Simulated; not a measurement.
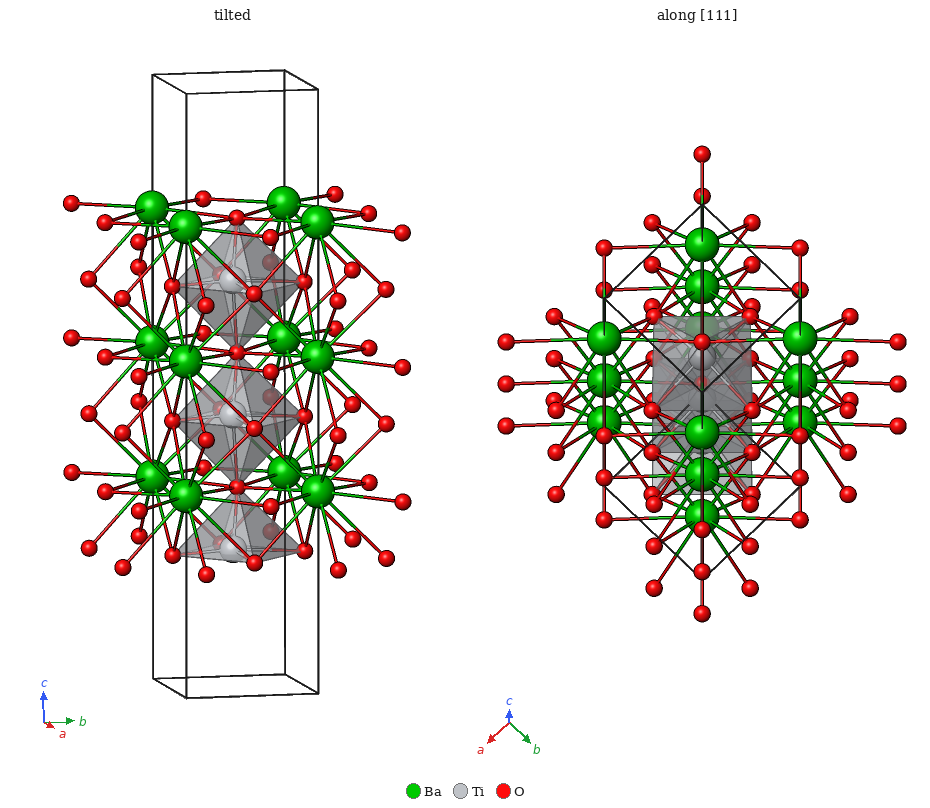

Polyhedral representation of a periodic structure, projected slightly off an axis and along [111]. The frame is the simulation cell; atoms at its boundary are shown with their periodic copies. Some atoms of the next cells are drawn as well. Cell: a = 4.024 Å, b = 4.024 Å, c = 18.071 Å, α = 90.14°, β = 90.14°, γ = 89.79°.

In words:

- The structure is one of BaTiO3.
- In the cell are 3 Ba, 3 Ti, 9 O, which makes 3 formula units.
- Ba takes three kinds of site: one a cell with eight O at about 2.8 to 2.9 Å; one a cell with twelve O in a cuboctahedral arrangement at about 2.8 to 2.9 Å; one a cell with twelve O in a cuboctahedral arrangement at about 2.8 to 2.9 Å. Ti takes three kinds of site: one a cell with five O in a distorted square pyramidal arrangement at about 1.9 to 2.2 Å; one a cell with six O in a distorted octahedral arrangement at about 1.9 to 2.2 Å; one a cell with six O in a distorted octahedral arrangement at about 1.9 to 2.2 Å.
- Counting contacts within bonding distance, the coordination numbers are O 4 to 6 (mean 5.4).
- The contacts within bonding distance build BaTiO3 layers parallel to (001).

The cell started as a structure as deposited in the Crystallography Open Database. The crystal was then opened or pressed together across a cut. An electronic-structure calculation with the program was run on it.

At this level of theory the run's own cell isn't at rest (forces up to 1.6 eV/Å), so its distances can differ from those at equilibrium, the more so the softer the solid.

Timing: the r2SCAN single point behind this (15 atoms in its input) took 37 s on 2 threads of Intel Xeon 6975P-C (Granite Rapids), with a peak memory of 1.3 GiB. Launch command: `dft run input.yaml --threads 2 --pin off --max-ram 5120MiB --backend cpu --events-out ev --progress --plain --runs-dir out`. The host was shared with other jobs. The program was a development build.
